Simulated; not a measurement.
System: AlGaN₂, space group P-4m2 (No. 115).

Structure:
```yaml
crystal:
  lattice:
    - [3.11529, 0.00000, 0.00000]
    - [0.00000, 3.11529, 0.00000]
    - [0.00000, 0.00000, 8.76866]
  atoms:
    - { symbol: Al, position: [0.50000, 0.50000, 0.25000] }
    - { symbol: Al, position: [0.50000, 0.50000, 0.75000] }
    - { symbol: Ga, position: [0.00000, 0.00000, 0.00000] }
    - { symbol: Ga, position: [0.00000, 0.00000, 0.50000] }
    - { symbol: N, position: [0.50000, 0.00000, 0.37003] }
    - { symbol: N, position: [0.50000, 0.00000, 0.87003] }
    - { symbol: N, position: [0.00000, 0.50000, 0.12997] }
    - { symbol: N, position: [0.00000, 0.50000, 0.62997] }
```

Displacement pattern for amplitude 1 (x, y, z for each atom, in the order of the cell):
| atom | x | y | z |
| --- | --- | --- | --- |
| Al1 | 0.09 | −0.09 | 0.00 |
| Al2 | −0.09 | 0.09 | 0.00 |
| Ga3 | −0.71 | −0.71 | 0.00 |
| Ga4 | 0.71 | 0.71 | 0.00 |
| N5 | 0.51 | 0.01 | 0.00 |
| N6 | −0.51 | −0.01 | 0.00 |
| N7 | −0.01 | −0.51 | 0.00 |
| N8 | 0.01 | 0.51 | 0.00 |

Method: a normal mode of the cell frozen into a crystal at growing amplitude, by plane-wave density functional theory with PAW datasets, free energies less that of the undisturbed cell, pressure positive in compression; scalar-relativistic. Level: LDA, no spin polarisation.

- wave cutoff: 420 eV
- k mesh: 8×8×4
- occupations: Gaussian
- smearing width: 0.05 eV
- k shift: (0, 0, 0) (mesh steps)
- start: relaxed

The points at mode amplitude −0.15, −0.05, 0.1 and 0.2 follow from computed ones by symmetry.

Describe the result: the energy change, force along the mode, pressure and gap on the k mesh against mode amplitude. The mode amplitude takes the values −0.200, −0.150, −0.100, −0.050, 0.000, 0.025, 0.050, 0.075, 0.100, 0.125, 0.150, 0.175, 0.200 Å.

The energy rises on both sides of the starting structure, which is therefore the lowest of these points. The energy change is 276.1 meV/cell at mode amplitude −0.200 Å and 276.1 meV/cell at 0.200 Å; the lowest computed point is at mode amplitude 0.000 Å (0.0 meV/cell). The force along the mode falls from 2.75 eV/Å at mode amplitude −0.200 Å to −2.75 eV/Å at 0.200 Å, and changes sign near 0.000 Å. The pressure goes from −0.131 GPa at mode amplitude −0.200 Å to −0.131 GPa at 0.200 Å, not monotonically, with a high of −0.006 GPa at 0.000 Å.

```csv
"mode amplitude, largest move (Å)",energy change (meV/cell),force along the mode (eV/Å),pressure (GPa),gap on the k mesh (eV)
-0.200,276.1,2.75,-0.131,2.970
-0.150,155.5,2.07,-0.077,3.006
-0.100,69.2,1.38,-0.038,3.033
-0.050,17.3,0.69,-0.014,3.049
0.000,0.0,0.00,-0.006,3.055
0.025,4.3,-0.35,-0.008,3.053
0.050,17.3,-0.69,-0.014,3.049
0.075,38.9,-1.04,-0.024,3.043
0.100,69.2,-1.38,-0.038,3.033
0.125,108.1,-1.73,-0.056,3.021
0.150,155.5,-2.07,-0.077,3.006
0.175,211.6,-2.41,-0.102,2.989
0.200,276.1,-2.75,-0.131,2.970
```

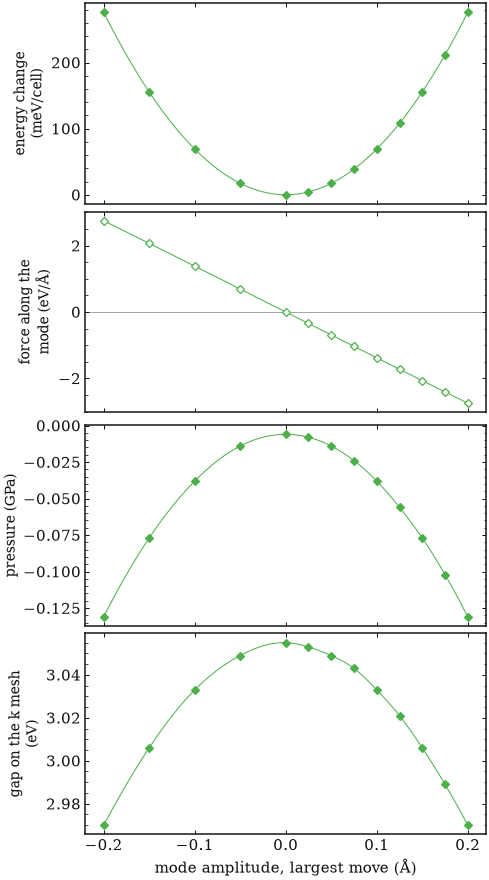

Cost: 8 of the runs behind this (LDA single point; inputs of 8 atoms) took 8.4 to 9.4 s of wall time each (median 8.5 s), on 2 threads of Arm Neoverse N1 or Arm Neoverse V2. Launch command: `dft run input.yaml --threads 2 --pin off --max-ram 5120MiB --backend cpu --events-out ev --progress --plain --runs-dir out`. The hosts were shared, and the program was a development build.
